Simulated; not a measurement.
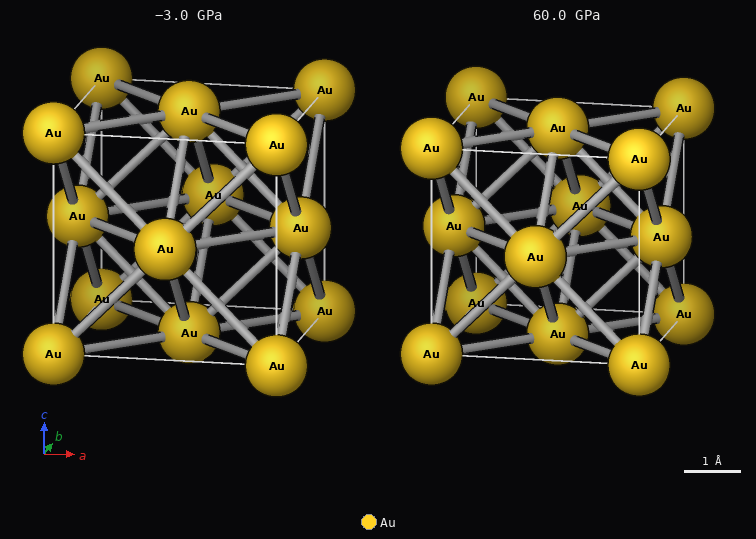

Crystalline Au (set up in Fm-3m), relaxed (cell and atoms) at several target pressures. The picture shows the first and the last member. Style: ball-and-stick. Shown: the conventional cell (4 times the calculation's cell), slightly off an axis. Lengths and directions refer to the drawn axes.

Computed with an electronic-structure code: DFT PBEsol, scalar-relativistic, plane waves, PAW. Set-up: plane-wave cutoff 420 eV; k-point mesh 18 × 18 × 18; occupations gaussian; smearing width 0.1 eV; no spin polarisation; cell and atoms relaxed; force threshold 0.008 eV/Å.

```json
{"pressure (GPa)": "−3.0", "volume (Å³/atom)": "17.343", "a (Å)": "4.109"}
{"pressure (GPa)": "0.0", "volume (Å³/atom)": "17.026", "a (Å)": "4.084"}
{"pressure (GPa)": "3.0", "volume (Å³/atom)": "16.749", "a (Å)": "4.061"}
{"pressure (GPa)": "8.0", "volume (Å³/atom)": "16.346", "a (Å)": "4.029"}
{"pressure (GPa)": "15.0", "volume (Å³/atom)": "15.873", "a (Å)": "3.989"}
{"pressure (GPa)": "30.0", "volume (Å³/atom)": "?", "a (Å)": "?"}
{"pressure (GPa)": "60.0", "volume (Å³/atom)": "13.983", "a (Å)": "3.824"}
```

Question: Estimate the missing row from the others, and compare with the calculation.

Answer: Murnaghan's form V = V₀(1 + B′P/B₀)^(−1/B′), with V₀ = 17.026 Å³ from the row at zero pressure, fits the other rows with B₀ = 176 GPa and B′ = 5.13 (largest miss 0.011 Å³). At 30.0 GPa it gives 17.026 × (1 + 5.13 × 30.0/176)^(−1/5.13) = 15.063 Å³ per atom. The calculation gives 15.080 Å³/atom (a = 3.922 Å). The estimate is 0.017 Å³/atom too low. From the first member to the last: Au–Au 2.905 → 2.704 Å.

The whole series:

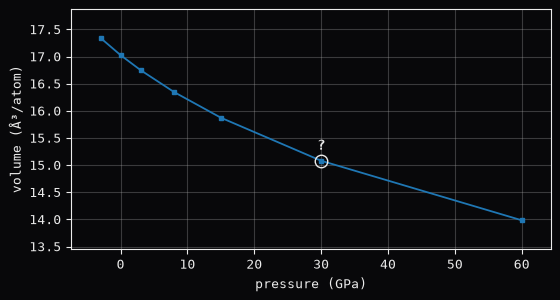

Time and hardware: 7 of the runs behind this took 13 to 21 s of wall time each (median 17 s), on one thread of Intel Xeon Platinum 8259CL (Skylake/Cascade Lake). Among them: PBEsol cell relaxation, 14 s. Launch command: `dft run input.yaml --threads 1 --pin off --max-ram 2560MiB --backend cpu --events-out ev --progress --plain --runs-dir out`. The hosts were shared, and the program was a development build.
